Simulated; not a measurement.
Cell and atoms:

Space group Pmn2_1 (No. 31). a = 3.607 Å, b = 5.674 Å, c = 4.222 Å, α = 90.00°, β = 90.00°, γ = 90.00°
```json
{"atom": "Sn", "site": "2a", "symmetry": "m..", "x": "0.0000", "y": "0.2319", "z": "0.5131"}
{"atom": "O", "site": "2a", "symmetry": "m..", "x": "0.0000", "y": "0.8913", "z": "0.7369"}
```

**Work out the structure from the coordinates.**

The formula is SnO. Space group: Pmn2_1 (No. 31). Lattice: primitive orthorhombic. In the cell are 2 Sn, 2 O, which makes 2 formula units. Sn bonds to three O in a trigonal pyramidal arrangement at 2.15 to 2.26 Å. The O atoms are each bonded to three Sn at 2.15 to 2.26 Å. The contacts within bonding distance build SnO layers parallel to (010).

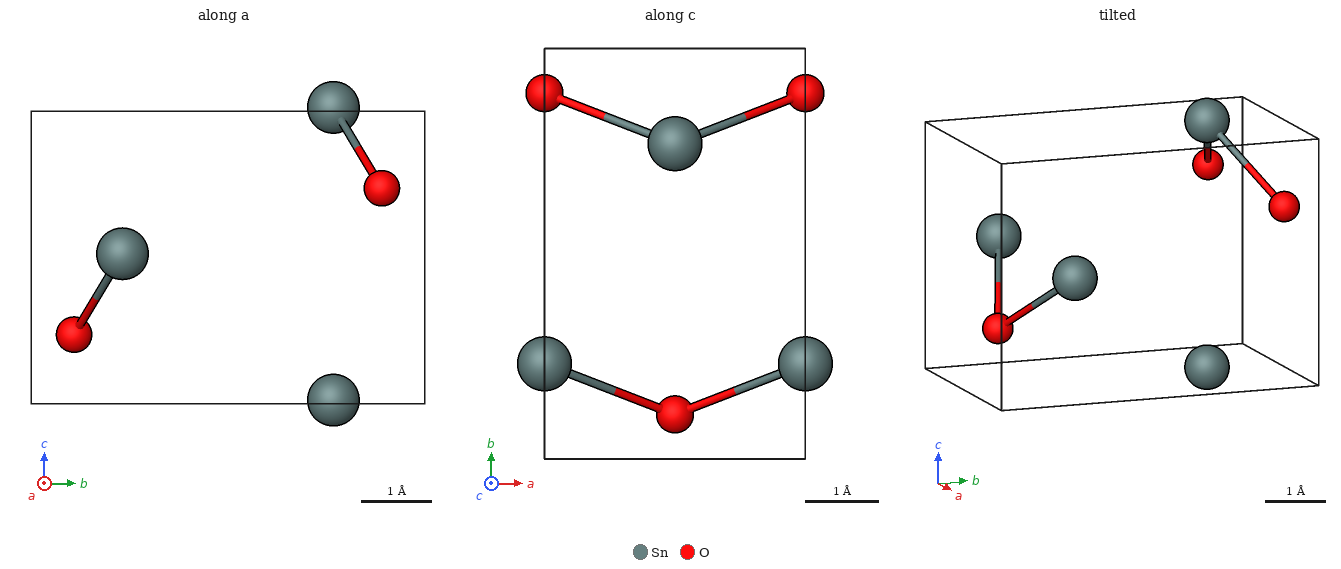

View along the a axis, along the c axis and slightly off an axis, drawn as a ball-and-stick model. The lines enclose the conventional unit cell; boundary atoms appear with their images.

The cell started as a structure listed in the Materials Project. The cell was then strained or its atoms displaced on purpose. A calculation with the program used it as input.

At this level of theory the cell isn't at rest (stretched, at -8 GPa and force components up to 1.3 eV/Å), so its distances can differ from those at equilibrium, the more so the softer the solid.

The r2SCAN single point behind this (4 atoms in its input) took 55 s of wall time on one thread of Intel Xeon at 2.5 GHz (Skylake/Cascade Lake), with a peak memory of 0.56 GiB. Launch command: `dft run input.yaml --threads 1 --pin off --max-ram 2560MiB --backend cpu --events-out ev --progress --plain --runs-dir out`. The host was shared, and the program was a development build.
